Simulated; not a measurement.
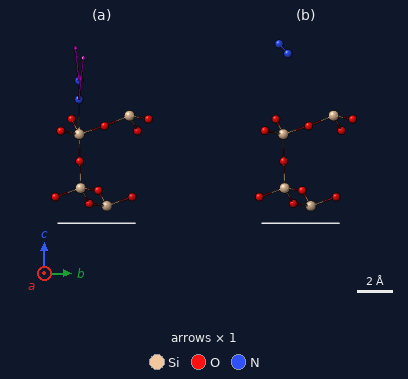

The structure of a slab of composition Si$_{4}$N$_{2}$O$_{7}$ (cut from the I-42d phase) before (left) and after (right) a constrained relaxation, at one scale. The purple arrows give the displacements, at their true length.

Style: ball-and-stick. Shown: the 2 × 1 repeat of the cell, outlined in the plane, without the vacuum, along the a axis.

Case: N2 put at a hollow O-O-O site. The slab is the (1 0 1) face of SiO2 with N2 on it. 5 atoms are held fixed.

The calculation used DFT PBE, scalar-relativistic, plane waves, PAW. (plane-wave cutoff 420 eV; k-point mesh 6 × 6 × 1; occupations gaussian; smearing width 0.05 eV; no spin polarisation; dipole correction; atoms relaxed in a fixed cell; force threshold 0.03 eV/Å; at most 70 steps)

### What changed between the two?

After 24 accepted moves (31 points after the start) the energy has fallen by 2.809 eV per cell of the calculation. Largest force component left free by the constraints: 4.1 eV/Å at the start, 0.016 eV/Å at the end. The line search rejected the trial steps at points 13, 15, 23, 24, 26, 30 of the run, counted from 0. 1 step only repeated the SCF at the same geometry. The forces were under the threshold at step 20 (counted from 0), but the run went on from there. An N atom moves most: 2.76 Å at 15° to the normal (+c side). Largest moves by element: N 2.76 Å, O 0.03 Å, Si 0.02 Å. The cell stays as it was. Among the contacts that change: N–Si 2.020 → 4.757 Å, N–O 1.884 → 4.415 Å. Near contacts open, among them: N–Si (2.02 → 4.76 Å). The run may lie on a higher electronic state than the lowest, so the end point isn't shown to be the ground-state structure.

Limits of the set-up: the periodic images lie only 5.0 Å apart, so the values are limited by the cell's size.

The PBE relaxation behind this (13 atoms in its input) took 19 min of wall time on 2 threads of Arm Neoverse V2, with a peak memory of 0.91 GiB. The command was `dft run input.yaml --threads 2 --pin off --max-ram 5120MiB --backend cpu --events-out ev --progress --plain --runs-dir out`. The host was shared, and the program was a development build.
